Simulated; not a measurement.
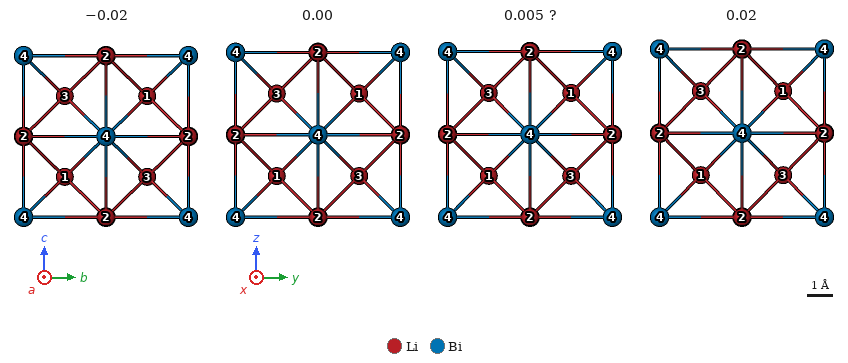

Solid Li3Bi (Fm-3m): the cell is strained along z alone, with the atoms kept at their fractional coordinates. x, y and z are the Cartesian axes of the input. Style: ball-and-stick. Shown: the conventional cell (4 times the calculation's cell), along the a axis. Lengths and directions refer to the drawn axes.

Method: DFT LDA, scalar-relativistic, plane waves, PAW. Settings: plane-wave cutoff 420 eV; k-point mesh 10 × 10 × 10; occupations gaussian; smearing width 0.05 eV; no spin polarisation. Energies (free energies at the smearing named) are counted from the cell as listed in its source, which wasn't relaxed.

| strain | E − E(ref) (meV/atom) |
| --- | --- |
| −0.020 | −3.8 |
| −0.015 | −3.0 |
| −0.010 | −2.1 |
| 0.000 | 0.0 |
| 0.005 | ? |
| 0.015 | 3.9 |
| 0.020 | 5.4 |

Question: Fill in the missing row.

Answer: A straight line between the two neighbours gives 1.3 meV/atom. A cubic through the four nearest rows (−0.010, 0.000, 0.015, 0.020) gives, with Lagrange weights, (−0.1000)(−2.1) + (0.7500)(0.0) + (0.6000)(3.9) + (−0.2500)(5.4) = 1.2 meV/atom. The calculation gives 1.2 meV/atom, so the cubic is right to the digits shown and the straight line 0.1 meV/atom too high.

The whole profile:

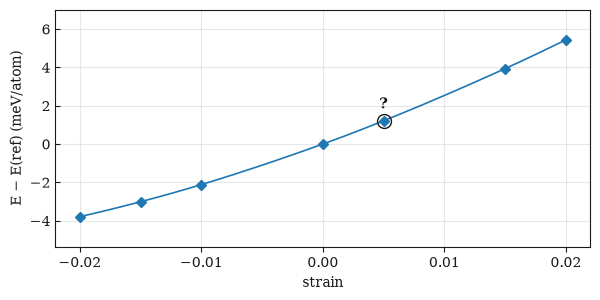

Cost: 7 of the runs behind this (LDA single point; inputs of 4 atoms) took 5.1 to 7.9 s of wall time each (median 7.5 s), on one thread (processor not recorded). Launch command: `dft run input.yaml --threads 1 --pin off --max-ram 1228MiB --backend cpu --events-out ev --progress --plain --runs-dir out`. The program was a development build.
